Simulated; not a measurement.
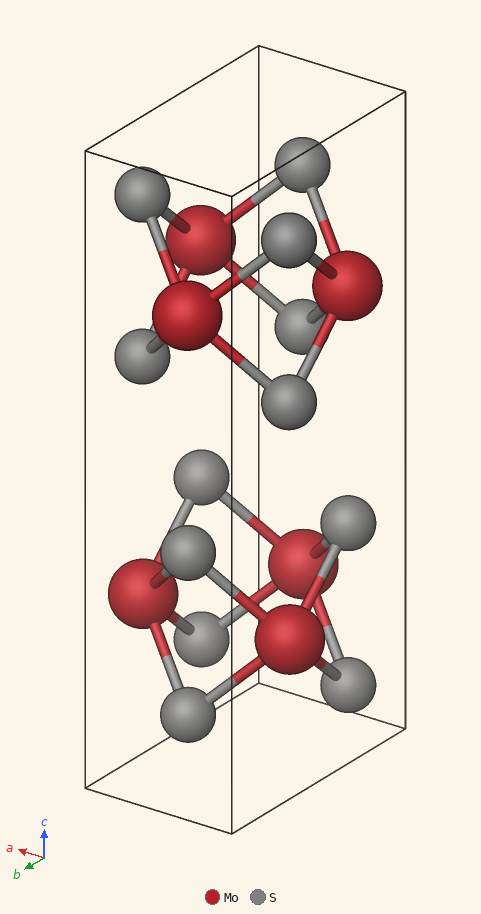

Crystal structure, ball-and-stick style, seen from a general direction. Atoms at the boundary of the conventional unit cell (the box) are drawn once for each face, edge or corner they touch.

MoS₂, space group Cmcm (No. 63), a = 3.17 Å, b = 5.24 Å, c = 12.44 Å, α = 90.00°, β = 90.00°, γ = 90.00°.

Computational set-up: unnamed code, DFT, r2SCAN, plane waves, PAW, E_cut = 500 eV, k-points about 0.25 Å⁻¹ apart, no spin polarisation.

> Is the electronic structure metallic or gapped?

A semiconductor at this level, with a gap of 1.09 eV, indirect; the smallest direct gap is 2.02 eV.

> Give the pressure and its sign.

The computed pressure is 6.7 GPa (compressed: it would expand). The stress isn't hydrostatic: its largest component is 14.0 GPa in size.

It derives from a structure listed in the Materials Project. The cell was then strained or its atoms displaced on purpose. A calculation with the program used it as input.

At this level of theory the cell isn't at rest (compressed, at 7 GPa), so its distances can differ from those at equilibrium, the more so the softer the solid.

Run time: the r2SCAN single point behind this (6 atoms in its input) took 11 s of wall time on 4 threads of Arm Neoverse V1, with a peak memory of 0.76 GiB. Launch command: `dft run input.yaml --threads 4 --pin off --max-ram 4608MiB --backend cpu --events-out ev --progress --plain --runs-dir out`. The host was shared, and the program was a development build.
